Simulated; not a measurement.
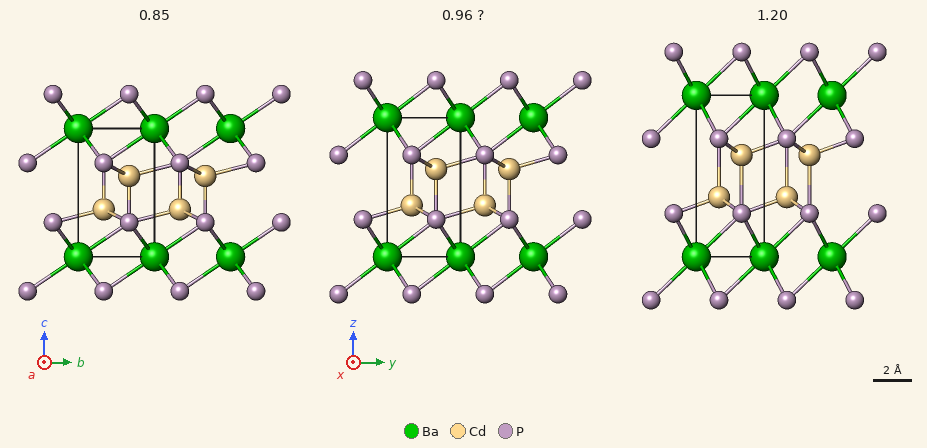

A scan of a crystal of BaCd$_{2}$P$_{2}$ (P-3m1): the ratio of the cell's length along z to its lengths across, counted as 1 for the reference, is changed at fixed volume (a c/a path), with the atoms kept at their fractional coordinates. x, y and z are the Cartesian axes of the input. Style: ball-and-stick. Shown: the cell of the calculation, repeated 1 × 2 × 1 with one cell outlined, along the a axis.

Level of theory: DFT PBEsol, scalar-relativistic, plane waves, PAW. (plane-wave cutoff 420 eV; k-point mesh 9 × 9 × 4; occupations gaussian; smearing width 0.05 eV; no spin polarisation). Energies (free energies at the smearing named) are counted from the cell as listed in its source, which wasn't relaxed.

```
axial ratio over its reference value  E − E(ref) (meV/atom)
                                0.85                  101.8
                                0.92                   26.6
                                0.96                      ?
                                1.00                    0.0
                                1.05                    9.2
                                1.10                   34.9
                                1.20                  126.9
```

### One row is withheld. What is its energy?

A straight line between the two neighbours gives 13.3 meV/atom. A cubic through the four nearest rows (0.85, 0.92, 1.00, 1.05) gives, with Lagrange weights, (−0.0686)(101.8) + (0.5440)(26.6) + (0.6600)(0.0) + (−0.1354)(9.2) = 6.2 meV/atom. The calculation gives 6.3 meV/atom, so the cubic is 0.1 meV/atom too low and the straight line 7.0 meV/atom too high, as the curve bends upwards here.

The whole profile:

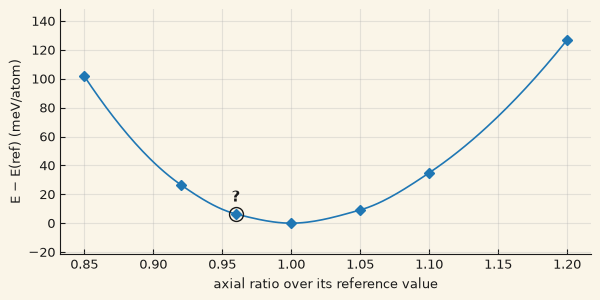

Timing: 7 of the runs behind this (PBEsol single point; inputs of 5 atoms) took 10 to 12 s of wall time each (median 11 s), on one thread (processor not recorded). The program was a development build.
